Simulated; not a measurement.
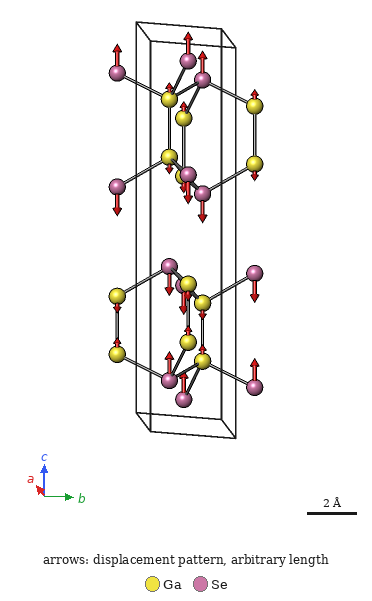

One vibrational mode of crystalline GaSe at the zone centre. The red arrows are the displacements of the atoms (eigenvector over the root of the mass), of arbitrary overall length and sign. A ball-and-stick model of the cell of the calculation, seen from a free direction.

Computed with DFT PBEsol, scalar-relativistic, plane waves, PAW. Settings: plane-wave cutoff 420 eV; k-point mesh 12 × 12 × 2; occupations fixed; no spin polarisation.

Frequencies are those without the non-analytic (LO–TO) term.

Q: Describe the mode and give its frequency.

A: This is the B₂u mode at 125 cm⁻¹, optical level 5 of 11, counted from below (close levels taken together), silent by symmetry (neither infrared- nor Raman-active). All motion is along c; atoms of one kind move against one another, with no net shift of any sublattice; it stretches short Ga–Ga bonds (2.43 Å); the kinetic energy is shared as Se 85 %, Ga 15 %.

Time and hardware: the PBEsol phonon run behind this took 15 min of wall time on 2 threads of Arm Neoverse V2, with a peak memory of 4.5 GiB. The host was shared, and the program was a development build.
